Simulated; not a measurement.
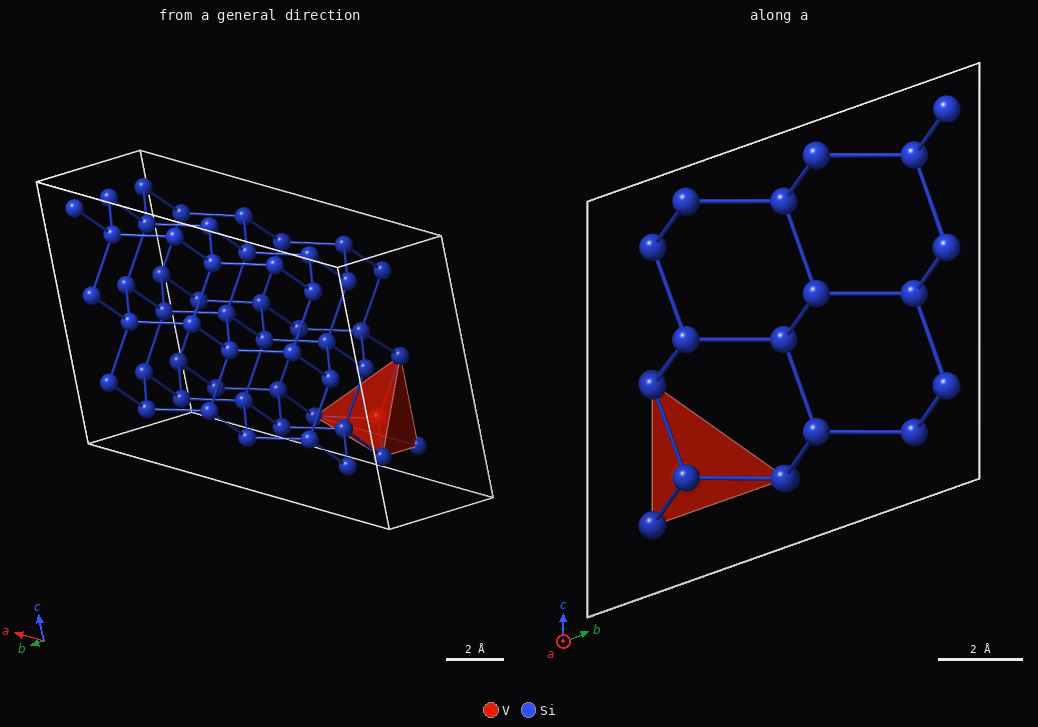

An orthographic polyhedral view of the structure, from a general direction and along the a axis. The edges of the simulation cell are marked.

Bond cut-offs: Si–Si up to 2.58 Å, Si–V up to 3.43 Å (cut-off distances).

The composition is VSi53.

**What are the neighbours of V?**

Each V has four Si in a tetrahedral arrangement at about 2.4 Å.

**What extended units do the bonds make?**

The bonds build a three-dimensional framework.

**Describe the polyhedral units and how they are joined.**

The polyhedra are VSi4 tetrahedra; they share no atoms with one another.

The structure comes from a structure as deposited in the Crystallography Open Database, repeated into a supercell with a point defect put in. The atoms were relaxed in a fixed cell with DFT, PBE, plane-wave PAW, scalar-relativistic.

Timing: the run behind this (54 atoms in its input) took 2.5 min on one thread of Arm Neoverse V1, with a peak memory of 1.7 GiB. The host was shared, so the time is rough. The program was a development build.
